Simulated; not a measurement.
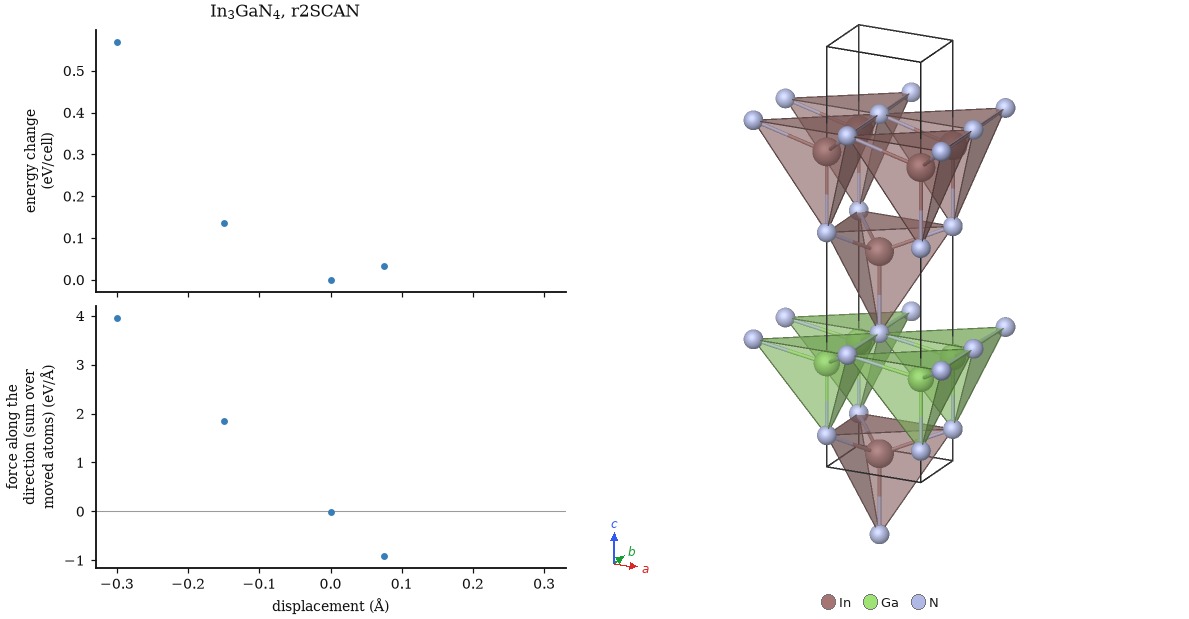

The picture above shows the energy change and force along the direction (sum over moved atoms) against displacement for In₃GaN₄, space group P3m1 (No. 156). The cell is drawn beside the plot.

Starting cell:
```yaml
crystal:
  lattice:
    - [3.45510, 0.00000, 0.00000]
    - [-1.72755, 2.99221, 0.00000]
    - [0.00000, 0.00000, 11.24860]
  atoms:
    - { symbol: In, position: [0.00000, 0.00000, 0.74955] }
    - { symbol: In, position: [0.33333, 0.66667, 0.00903] }
    - { symbol: In, position: [0.33333, 0.66667, 0.48987] }
    - { symbol: Ga, position: [0.00000, 0.00000, 0.24651] }
    - { symbol: N, position: [0.00000, 0.00000, 0.07517] }
    - { symbol: N, position: [0.00000, 0.00000, 0.55768] }
    - { symbol: N, position: [0.33333, 0.66667, 0.29583] }
    - { symbol: N, position: [0.33333, 0.66667, 0.81715] }
```

How it was computed, with an electronic-structure code: one atom of a crystal moved along a line, all else fixed, by plane-wave density functional theory with PAW datasets, free energies less that of the undisturbed cell; scalar-relativistic. Level: r2SCAN, no spin polarisation.

- wave cutoff: 500 eV
- k mesh: 12×12×4
- occupations: Gaussian
- smearing width: 0.03 eV
- k shift: (0, 0, 0) (mesh steps)
- start: relaxed
- moved atom: 7
- direction: (0, −0.6264, −0.7795) (Cartesian unit vector)

The points at displacement 0.225 Å and 0.300 Å are left out of the plot. What values does the calculation give there?

```csv
displacement (Å),energy change (eV/cell),force along the direction (sum over moved atoms) (eV/Å)
0.225,0.3106,-2.82
0.300,0.5620,-3.90
```

Run times: 6 of the runs behind this (r2SCAN single point; inputs of 8 atoms) took 88 s to 2.1 min of wall time each (median 1.7 min), on 2 threads of Arm Neoverse V1 or Intel Xeon at 2.5 GHz (Skylake/Cascade Lake). Launch command: `dft run input.yaml --threads 2 --pin off --max-ram 5120MiB --backend cpu --events-out ev --progress --plain --runs-dir out`. The hosts were shared, so the times are rough. The program was a development build.
